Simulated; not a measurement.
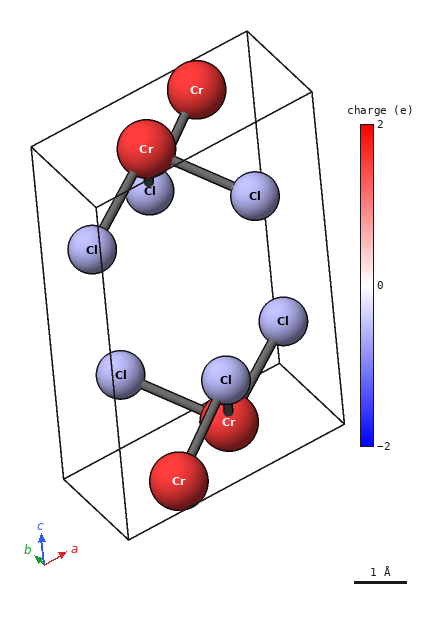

Shown here is a ball-and-stick view of the crystal, taken slightly off an axis. The wireframe shows the cell (the run's own, in a reduced setting). The atoms of this CrCl3 cell are coloured by their Bader charge.

The calculation used an electronic-structure code, DFT PBE+D3(BJ), scalar-relativistic, plane waves, PAW, with plane waves up to 420 eV, k-points about 0.21 Å⁻¹ apart, Gaussian smearing of 0.02 eV, collinear spins. The state is ferromagnetic.

> Which way does the charge move?

Most positive: Cr; most negative: Cl. Charges: about Cr +1.5 e; Cl -0.5 e.

Its origin is a structure listed in the Materials Project. Earlier steps of the study may have refined or changed the cell and positions. It went into a calculation with the program.

Run time: the run behind this (8 atoms in its input, 3 SCF iterations) took 1.7 min (wall time) on 2 threads of Arm Neoverse V2, with a peak memory of 1.2 GiB. The host was shared, so the time is rough. The program was a development build.
